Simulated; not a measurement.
# Run report: Al15SnO24, single-point calculation (part 2 of 2)

Continued. System: Al15SnO24 (defect cell, 40 atoms in the cell). Method: DFT PBE, scalar-relativistic, plane waves, PAW, spin-polarised; cutoff 420 eV, 3×3×3 k-mesh, Gaussian smearing of 0.05 eV, collinear spins. The structure derives from an entry of the Crystallography Open Database.

## Output, continued
```
--- Per-component energies (eV) ---
  E_band       = 282.003930
  E_kinetic    = 4922.060331
  E_local      = -8749.033758  (includes V_loc(G=0)·N_el)
  E_nonlocal   = 1262.616108
  E_hartree    = 3502.151374
  E_xc         = -2802.997050
  E_vxc        = -2863.271774  (∫ρ·V_xc dr)
  E_paw        = -14963.700075  (= ΣΔE_a)
  E_vpaw       = -1294.734815  (= ΣTr[D̂ρ^β])
  E_aug_tail   = 0.060759  (compensation charges beyond the density's cutoff)
  E_ewald      = -10928.154709
  E_smearing   = -0.000159  (= −TS)
  E_closure    = -0.000000  (closes the sum)
  Σ components = -27756.997179   (vs F -27756.997179, Δ=0.00e0)
--- Forces (eV/Å), atoms counted from 1 ---
  atom   1  Sn     0.00000000    -0.00000000     0.00582010
  atom   2  Al    -0.00274690    -0.00197871    -0.00015341
  atom   3  Al    -0.00034017     0.00336824    -0.00015341
  atom   4  Al     0.00308707    -0.00138953    -0.00015341
  atom   5  Al    -0.00000000    -0.00000000    -0.01547022
  atom   6  Al     0.00196914     0.00375385     0.00102837
  atom   7  Al     0.00226636    -0.00358225     0.00102837
  atom   8  Al    -0.00423550    -0.00017160     0.00102837
  atom   9  Al    -0.00504859    -0.00433569     0.00345354
  atom  10  Al     0.00627911    -0.00220436     0.00345354
  atom  11  Al    -0.00123052     0.00654005     0.00345354
  atom  12  Al     0.00000000     0.00000000    -0.00522035
  atom  13  Al     0.00143279     0.00225059    -0.00229710
  atom  14  Al    -0.00266546     0.00011554    -0.00229710
  atom  15  Al     0.00123267    -0.00236613    -0.00229710
  atom  16  Al     0.00000000     0.00000000     0.00021762
  atom  17  O     -0.00067784     0.00000266     0.00269784
  atom  18  O      0.00042834     0.00246219    -0.00218276
  atom  19  O     -0.00314771     0.00008455     0.00302497
  atom  20  O      0.00105331    -0.00041677    -0.00076211
  atom  21  O      0.00033662    -0.00058836     0.00269784
  atom  22  O      0.00150064    -0.00276827     0.00302497
  atom  23  O     -0.00016572     0.00112057    -0.00076211
  atom  24  O     -0.00234649    -0.00086014    -0.00218276
  atom  25  O      0.00034122     0.00058570     0.00269784
  atom  26  O     -0.00088758    -0.00070381    -0.00076211
  atom  27  O      0.00191815    -0.00160205    -0.00218276
  atom  28  O      0.00164708     0.00268373     0.00302497
  atom  29  O     -0.00159377     0.00189372    -0.00060934
  atom  30  O      0.00217322    -0.00047124    -0.00099279
  atom  31  O     -0.00132194     0.00102146     0.00046369
  atom  32  O      0.00088072    -0.00195664     0.00121306
  atom  33  O     -0.00022364    -0.00165556     0.00046369
  atom  34  O     -0.00084313    -0.00232711    -0.00060934
  atom  35  O     -0.00067850     0.00211768    -0.00099279
  atom  36  O      0.00125414     0.00174105     0.00121306
  atom  37  O     -0.00149472    -0.00164644    -0.00099279
  atom  38  O      0.00154558     0.00063411     0.00046369
  atom  39  O      0.00243690     0.00043338    -0.00060934
  atom  40  O     -0.00213486     0.00021559     0.00121306
  max |Σ_I F_I| component: 9.65e-7 eV/Å
--- Band table (eV; the first three rows and the last of 12) ---
  k-point 0 ↑: bands = ["-11.0195", "-10.9294", "-10.9294", "-10.5022", "-10.3541", "-10.3541", "-9.7373", "-9.7148", "-9.7148", "-9.0977", "-9.0962", "-9.0962", "-8.8455", "-8.8455", "-8.8155", "-8.7058", "-8.6249", "-8.6249", "-8.4613", "-8.3720", "-8.3720", "-8.3087", "-8.1917", "-8.1917", "-7.9679", "-7.9679", "-7.8939", "-7.6196", "-7.6196", "1.2948", "1.7315", "2.1333", "2.1333", "2.2652", "2.5495", "2.6209", "2.6209", "2.7491", "2.7491", "3.4643", "3.5190", "3.5190", "3.6254", "3.7746", "3.7746", "3.8401", "3.9281", "3.9281", "3.9939", "4.1831", "4.1831", "4.3236", "4.4068", "4.4068", "4.4864", "4.5342", "4.5342", "4.9642", "5.0178", "5.0178", "5.2228", "5.3474", "5.7411", "5.7671", "5.7671", "6.0257", "6.0257", "6.0989", "6.4337", "6.4337", "6.5344", "6.7047", "6.7473", "6.7473", "6.8799", "6.8799", "6.9930", "6.9993", "6.9993", "7.0671", "7.0671", "7.0796", "7.1267", "7.1267", "7.2508", "7.2508", "7.3383", "7.3819", "7.5663", "7.5663", "7.6313", "7.6868", "7.6868", "7.9383", "7.9383", "8.0788", "8.1110", "8.1110", "8.3181", "8.4194", "8.4194", "12.8545", "15.3115", "16.6443", "17.2502", "17.2502", "17.6123", "18.1338", "18.1338", "18.1891", "18.3262", "18.3262", "18.6420", "18.6420", "18.6635", "19.0504", "19.3094", "19.3837", "19.3837", "19.5709", "19.5709", "19.6049", "19.6381", "19.6381", "19.9266", "19.9266", "20.0516", "20.3225", "20.3225", "20.3325", "20.6597", "20.9806", "20.9806", "21.0852", "21.1900", "21.2662", "21.2662", "21.2903", "21.5505", "21.5538", "21.5538", "21.8599"]
  k-point 1 ↑: bands = ["-10.9671", "-10.9262", "-10.8149", "-10.5107", "-10.3614", "-10.3507", "-10.1990", "-9.5960", "-9.5814", "-9.2183", "-9.1934", "-9.0177", "-8.9781", "-8.8052", "-8.7657", "-8.6901", "-8.6256", "-8.5583", "-8.4962", "-8.3557", "-8.3023", "-8.2307", "-8.1583", "-8.0653", "-8.0013", "-7.9649", "-7.9130", "-7.6939", "-7.6018", "1.5498", "1.8110", "2.0311", "2.1396", "2.3024", "2.4032", "2.5777", "2.6678", "2.7266", "2.9499", "3.1758", "3.2598", "3.3113", "3.3600", "3.4290", "3.5240", "3.5674", "3.7335", "3.8390", "4.0880", "4.1141", "4.2501", "4.3132", "4.3717", "4.6723", "4.7520", "4.7859", "4.9170", "5.0472", "5.2839", "5.4125", "5.5523", "5.7207", "5.7814", "5.8470", "5.9386", "6.0531", "6.1226", "6.1959", "6.2702", "6.3611", "6.4347", "6.5343", "6.5838", "6.6224", "6.7073", "6.7765", "6.8583", "6.9668", "6.9767", "7.0160", "7.0655", "7.0987", "7.1768", "7.2193", "7.3614", "7.3927", "7.4635", "7.5195", "7.5428", "7.5812", "7.6131", "7.6712", "7.7302", "7.7797", "7.9169", "7.9519", "7.9884", "8.0506", "8.1037", "8.2473", "8.4074", "13.1183", "15.6885", "16.6158", "16.9755", "17.3288", "17.6890", "18.0487", "18.2539", "18.3241", "18.3892", "18.4916", "18.5236", "18.5793", "18.7094", "18.8181", "18.9258", "19.1020", "19.1742", "19.3202", "19.4543", "19.5903", "19.6576", "19.7863", "19.8970", "19.9989", "20.1012", "20.2505", "20.3710", "20.4882", "20.6322", "20.8019", "20.9172", "21.2093", "21.3034", "21.4631", "21.5304", "21.6466", "21.7299", "21.7751", "21.8563", "21.8979"]
  k-point 2 ↑: bands = ["-10.9456", "-10.9268", "-10.7323", "-10.4482", "-10.3658", "-10.3466", "-10.0350", "-10.0252", "-9.6564", "-9.4755", "-9.1164", "-9.0726", "-8.8968", "-8.8252", "-8.6966", "-8.6438", "-8.5528", "-8.5117", "-8.4586", "-8.3736", "-8.2396", "-8.1533", "-8.1124", "-8.0400", "-8.0077", "-7.9911", "-7.8823", "-7.7553", "-7.6167", "1.6889", "1.9850", "2.0342", "2.0716", "2.2415", "2.3559", "2.4312", "2.4696", "2.7076", "2.7731", "2.8213", "3.1904", "3.2696", "3.3119", "3.3615", "3.4580", "3.5430", "3.9334", "4.0353", "4.0800", "4.1539", "4.2839", "4.4236", "4.5140", "4.6462", "4.9720", "5.1465", "5.2084", "5.2772", "5.3651", "5.4266", "5.5157", "5.5587", "5.6935", "5.8356", "5.8913", "5.9559", "6.0460", "6.1316", "6.2211", "6.3038", "6.4705", "6.5765", "6.6237", "6.6778", "6.7500", "6.7785", "6.8426", "6.8871", "6.9231", "6.9781", "7.0316", "7.0693", "7.1306", "7.2282", "7.3091", "7.3358", "7.3667", "7.4676", "7.5172", "7.6175", "7.6781", "7.6877", "7.7319", "7.8070", "7.8524", "7.9965", "8.0290", "8.0746", "8.0968", "8.2724", "8.3546", "13.2074", "15.8898", "16.7908", "16.8467", "17.3390", "17.6030", "17.8226", "18.0057", "18.1119", "18.3364", "18.4202", "18.4954", "18.6657", "18.7629", "18.8444", "18.9632", "19.0378", "19.1629", "19.2945", "19.4278", "19.5242", "19.7861", "19.8416", "19.9880", "20.2373", "20.3179", "20.4832", "20.5756", "20.6997", "20.8879", "20.9238", "21.0322", "21.1925", "21.2833", "21.3531", "21.4143", "21.5105", "21.6398", "21.7429", "21.8164", "21.8963"]
  k-point 5 ↓: bands = ["-11.0698", "-11.0588", "-10.7765", "-10.5104", "-10.4953", "-10.3735", "-10.0515", "-9.9257", "-9.8904", "-9.6461", "-9.4854", "-9.4329", "-9.1074", "-8.5653", "-8.5363", "-8.5006", "-8.4515", "-8.3879", "-8.3826", "-8.3017", "-8.2598", "-8.2213", "-8.1786", "-8.1565", "-8.0669", "-7.9871", "-7.9612", "-7.8129", "-7.7584", "1.4023", "1.7684", "1.9958", "2.0862", "2.1328", "2.1634", "2.3542", "2.4213", "2.6351", "2.8174", "2.8956", "3.1087", "3.2027", "3.2462", "3.3244", "3.7416", "3.8821", "4.0212", "4.1312", "4.1754", "4.2607", "4.2974", "4.3701", "4.4501", "4.5205", "4.8048", "4.9177", "5.0452", "5.1035", "5.1508", "5.2494", "5.4413", "5.7390", "5.8202", "5.9389", "5.9874", "6.0242", "6.1090", "6.1473", "6.2183", "6.2411", "6.3485", "6.4294", "6.4954", "6.5266", "6.5872", "6.6665", "6.8333", "6.8784", "6.9035", "6.9439", "6.9983", "7.0353", "7.0811", "7.1183", "7.1887", "7.3594", "7.4177", "7.4481", "7.5250", "7.5738", "7.6170", "7.6920", "7.7882", "7.8345", "7.9152", "7.9467", "8.0056", "8.0589", "8.0962", "8.1903", "8.2562", "12.6850", "15.9565", "16.4616", "16.7808", "17.3388", "17.5494", "17.7666", "17.8252", "17.9504", "18.1769", "18.2335", "18.3446", "18.4967", "18.6874", "18.8023", "18.9445", "19.0652", "19.2655", "19.3640", "19.5048", "19.5858", "19.7857", "19.9221", "20.1211", "20.1567", "20.3219", "20.4151", "20.5381", "20.6595", "20.8324", "20.8675", "20.9623", "21.0832", "21.1448", "21.3152", "21.4439", "21.5471", "21.6090", "21.6714", "21.8107", "21.8195"]
--- Löwdin populations: 40 sites ---
  site symbol       q [e]    m [muB]
     0     Sn     12.5490    -0.4456
     1     Al      1.7022    -0.0023
     2     Al      1.7022    -0.0023
     3     Al      1.7022    -0.0023
     4     Al      1.7277    -0.0021
     5     Al      1.7162    -0.0027
     6     Al      1.7162    -0.0027
     7     Al      1.7162    -0.0027
     8     Al      1.7178    -0.0006
     9     Al      1.7178    -0.0006
    10     Al      1.7178    -0.0006
    11     Al      1.7240    -0.0062
    12     Al      1.7095    -0.0028
    13     Al      1.7095    -0.0028
    14     Al      1.7095    -0.0028
    15     Al      1.7019    -0.0012
    16      O      6.7958    -0.0300
    17      O      6.8052    -0.0019
    18      O      6.7986    -0.0047
    19      O      6.8032    -0.0003
    20      O      6.7958    -0.0300
    21      O      6.7986    -0.0047
    22      O      6.8032    -0.0003
    23      O      6.8052    -0.0019
    24      O      6.7958    -0.0300
    25      O      6.8032    -0.0003
    26      O      6.8052    -0.0019
    27      O      6.7986    -0.0047
    28      O      6.8062    -0.0067
    29      O      6.7918    -0.1200
    30      O      6.8003    -0.0028
    31      O      6.8036    -0.0019
    32      O      6.8003    -0.0028
    33      O      6.8062    -0.0067
    34      O      6.7918    -0.1200
    35      O      6.8036    -0.0019
    36      O      6.7918    -0.1200
    37      O      6.8003    -0.0028
    38      O      6.8062    -0.0067
    39      O      6.8036    -0.0019
  spilling = 0.007616 (of n_electrons = 203.000000)
--- Bader charges: 40 sites ---
  site symbol  charge [e]  shift [e]    m [muB]
     0     Sn      1.9286     0.0085    -0.4006
     1     Al      2.5482     0.0018    -0.0004
     2     Al      2.5482     0.0018    -0.0004
     3     Al      2.5482     0.0018    -0.0004
     4     Al      2.5530     0.0021    -0.0006
     5     Al      2.5529     0.0019    -0.0001
     6     Al      2.5529     0.0019    -0.0001
     7     Al      2.5529     0.0019    -0.0001
     8     Al      2.5528     0.0020     0.0003
     9     Al      2.5528     0.0020     0.0003
    10     Al      2.5527     0.0020     0.0003
    11     Al      2.5492     0.0019    -0.0004
    12     Al      2.5482     0.0019    -0.0006
    13     Al      2.5482     0.0019    -0.0006
    14     Al      2.5481     0.0019    -0.0006
    15     Al      2.5516     0.0019    -0.0002
    16      O     -1.6214     0.0005    -0.0375
    17      O     -1.6967     0.0013    -0.0025
    18      O     -1.7016     0.0011    -0.0105
    19      O     -1.7052     0.0014    -0.0008
    20      O     -1.6214     0.0005    -0.0375
    21      O     -1.7016     0.0011    -0.0105
    22      O     -1.7052     0.0014    -0.0008
    23      O     -1.6966     0.0013    -0.0025
    24      O     -1.6214     0.0005    -0.0375
    25      O     -1.7052     0.0014    -0.0008
    26      O     -1.6966     0.0013    -0.0025
    27      O     -1.7016     0.0011    -0.0105
    28      O     -1.6921     0.0013    -0.0091
    29      O     -1.5792     0.0012    -0.1298
    30      O     -1.6986     0.0011    -0.0046
    31      O     -1.7012     0.0013    -0.0033
    32      O     -1.6986     0.0011    -0.0046
    33      O     -1.6921     0.0013    -0.0091
    34      O     -1.5792     0.0012    -0.1298
    35      O     -1.7012     0.0013    -0.0033
    36      O     -1.5793     0.0012    -0.1298
    37      O     -1.6986     0.0011    -0.0046
    38      O     -1.6921     0.0013    -0.0091
    39      O     -1.7012     0.0013    -0.0033
  estimated error of the sums over rays = 4.3e-4 e
```

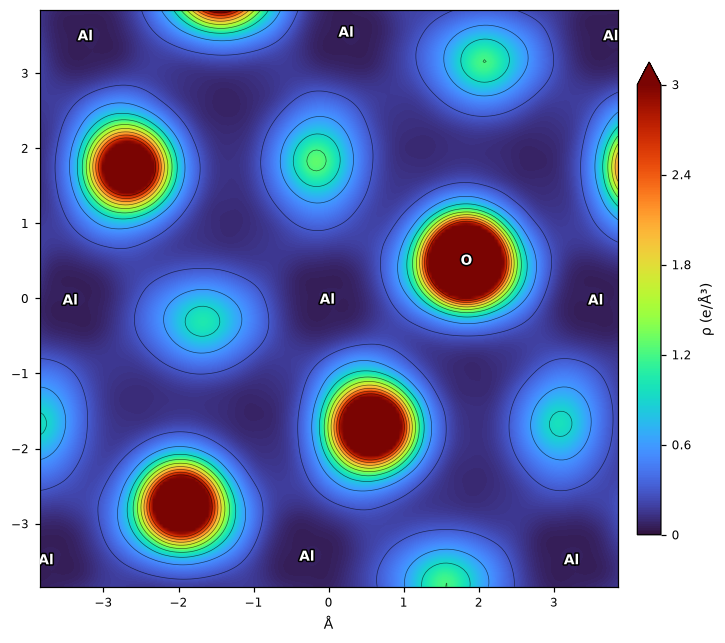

Fig. 1: Valence pseudo-density on the (010) plane of the calculation cell. The plane passes through Al and O nuclei. Al–O (1.81 Å): ρ at the midpoint is about 0.7 e/Å³. Al–O (1.93 Å): ρ is about 0.56 e/Å³ halfway. Away from the nuclei the density in this plane falls to 0.07 e/Å³ at its lowest. In a PAW calculation such maps are meaningful between the atoms, not at the nuclei.

Cost: the run behind this (40 atoms in its input) needed 2.1 min (wall time) on 4 threads of Intel Xeon Platinum 8488C (Sapphire Rapids), with a peak memory of 1.5 GiB. Command: `dft run input.yaml --threads 4 --pin off --max-ram 10240MiB --backend cpu --events-out ev --progress --plain --runs-dir out`. The host was shared, and the program was a development build.
